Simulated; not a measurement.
**A point defect in GaAs: densities and their changes**

Supercell: a = 9.55 Å, b = 9.55 Å, c = 13.67 Å, α = 109.40°, β = 109.40°, γ = 92.81°.

These are results of DFT PBE, scalar-relativistic, plane waves, PAW, not measurements.

Core electrons are frozen (PAW), so the maps are meaningful between the atoms, not at the nuclei.

Part 1: The defect

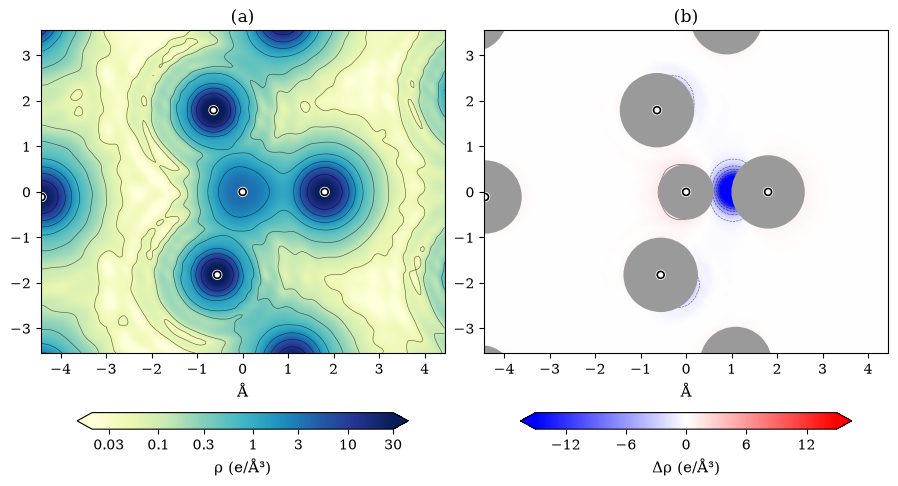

A point defect in GaAs, in a 48-site supercell (relaxed): (a) valence pseudo-density and (b) its difference from the perfect crystal, on a plane through the defect site (centre) and two of its neighbours; periodic copies of the defect may show near the edges. Circles mark nuclei; grey discs cover the cores in (b).

Host space group P6_3mc; k mesh 2×2×2, Gaussian smearing of 0.05 eV; spin-polarised. The host cell comes from a database of computed structures, not from a measurement. The defect started at one place with small seeded moments; other sites and spin states weren't tried.

> Which defect is it: a gallium vacancy, interstitial N or an arsenic vacancy?

Interstitial N: the cell holds an extra atom off the host sites. Counted by group (filled d shells left out), the cell holds 5 valence electrons more than the perfect one.

Part 2: Spin

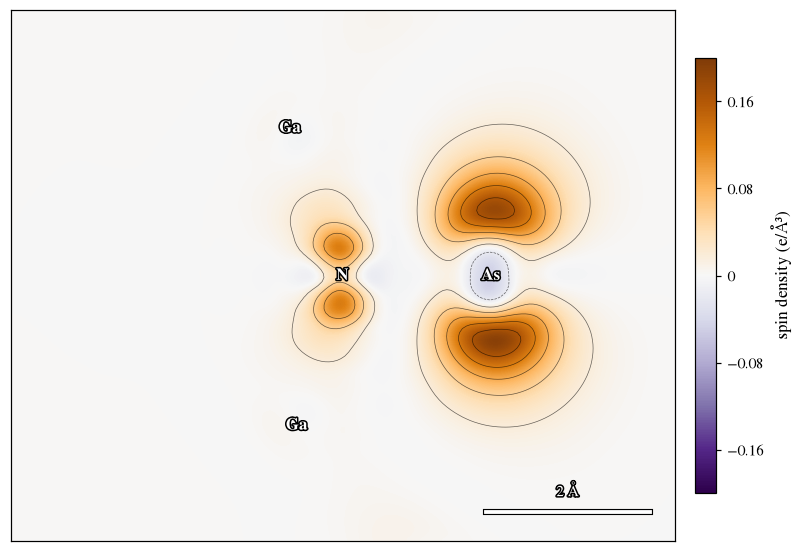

Interstitial N in GaAs (48-site supercell, relaxed). Spin density (up less down): a map on a plane through the defect site (centre) and two of its neighbours; periodic copies of the defect may show near the edges.

> How large is the moment, and where does it sit?

The supercell carries 1.0 μB.
- The unpaired spin is localised: about 75 % of it stands above the even share that like atoms far from the site hold, and about 65 % lies on the four atoms within 2.0 Å of the site, out of 49. The largest shares are on one As atom 1.8 Å from the site (55 %) and the N atom at the site (under 10 %).
- Shares are sums over atomic cells sized by the Bader volumes.

Part 3: States near the Fermi level

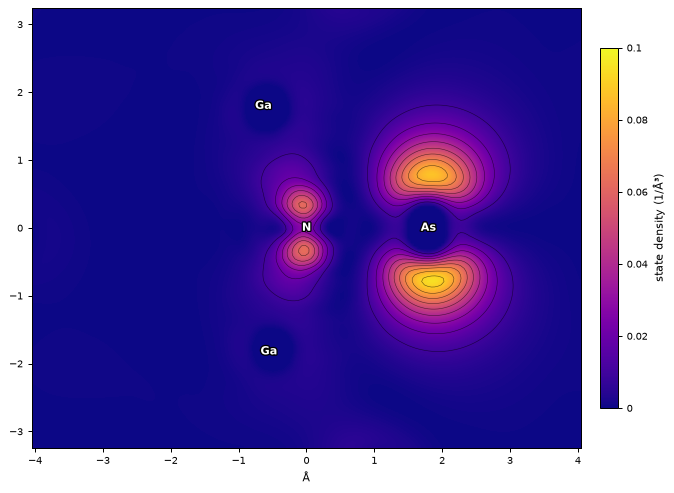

Interstitial N in GaAs (48-site supercell, relaxed). Density of the Kohn–Sham states between +0.17 and +0.78 eV from the Fermi level (set midway between the highest filled and lowest empty level), scaled to one electron: a map on a plane through the defect site (centre) and two of its neighbours; periodic copies of the defect may show near the edges.

> Is this a localised defect state, and where does it sit?

The summed density of these states is partly localised: about 45 % of it stands above the even share that like atoms far from the site hold, and about 40 % lies on the four atoms within 2.0 Å of the site, out of 49. The largest shares are on one As atom 1.8 Å from the site (30 %).
Shares are sums over atomic cells sized by the Bader volumes.
Projected on a minimal set of atomic orbitals, a measure other than the cells, its character is As 4p (50 %), Ga 4s (20 %) and As 4s (15 %).
The window holds 1.5 one-electron states a cell.
The perfect supercell's gap on this k mesh is 0.5 eV (semilocal functionals narrow gaps, and a coarse mesh can miss the band edges).

Part 4: Changing the charge

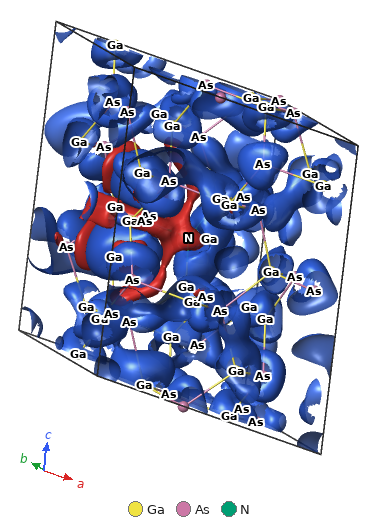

Interstitial N in GaAs (48-site supercell, charge −1 at the neutral defect's positions). Change of density from the neutral defect, for each electron added, positive where density is gained: blue surfaces at +0.0015 and red ones at −0.0015 1/Å³, in the supercell (defect at the centre) seen slightly off an axis (the regions close to the nuclei are left out). Cores are masked to 0.8 Å (Ga), 0.8 Å (As) and 0.6 Å (N).

Host space group P6_3mc; k mesh 2×2×2, Gaussian smearing of 0.05 eV; spin-polarised; the charge is compensated by a uniform background, with no correction for the cell's size. The N atom has relaxed 1.6 Å away from where it was put; distances are from its end position. The host cell comes from a database of computed structures, not from a measurement. The defect started at one place with small seeded moments; other sites and spin states weren't tried.

> Where does the charge come from or go?

The map is the change of the whole density, so it holds the host's screening as well as the carrier: about 10 % of it stands above the even share that like atoms far from the site hold, and about 20 % lies on the four atoms within 2.0 Å of the site, out of 49. The largest shares are on one As atom 1.8 Å from the site (15 %).
- Shares are sums over atomic cells sized by the Bader volumes.
- The moment goes from 1.0 to 0.2 μB; a value that isn't whole means levels partly filled under the smearing.

Cost: 5 timed runs behind this (inputs of 48 to 49 atoms) took 9 s to 6.9 min of wall time each (median 2.1 min), on 8 threads of AMD EPYC 9R45 (Zen 5). Launch command: `dft run input.yaml --threads 8 --pin off --max-ram 16384MiB --backend cpu --events-out ev --progress --plain --runs-dir out`. The machines were shared, and the program was a development build.
